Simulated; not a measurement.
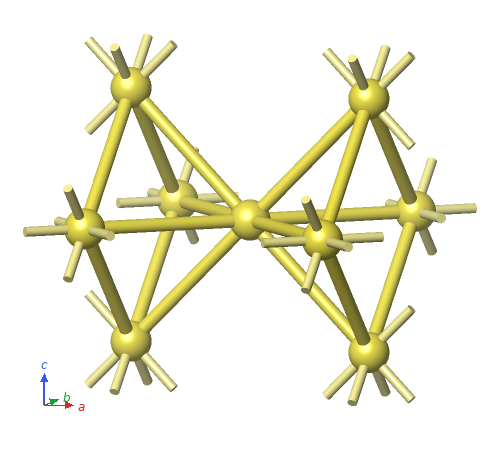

A cut-out of a periodic net derived from a crystal structure. Nodes are coloured by topological kind. Edges to nodes outside the piece are drawn as stubs.

Describe the net.

Answer. A uninodal 8-connected, three-periodic net. It is the reo net, known from the oxygen array of ReO3.

Give point symbol and coordination sequence.

Answer. 3^8.4^8.5^8.6^4, sequence 8, 30, 68, 126, 180, 286.

Origin of the net. PrPd3 (space group Pm-3m, No. 221): a calculation's input that goes back to an entry of the Crystallography Open Database (an earlier step may have relaxed or displaced it). Bonds are taken as Pd–Pd below 3.3 Å; Pr is left out of the net, as the electropositive filling of the structure; no other contact counts. The graph is simplified in the usual way: terminal and isolated atoms are pruned, two-connected atoms become edges. Pd is an 8-connected node.

Cost: the run behind this (4 atoms in its input) needed 5.3 min (wall time) on one thread (processor not recorded). The program was a development build.
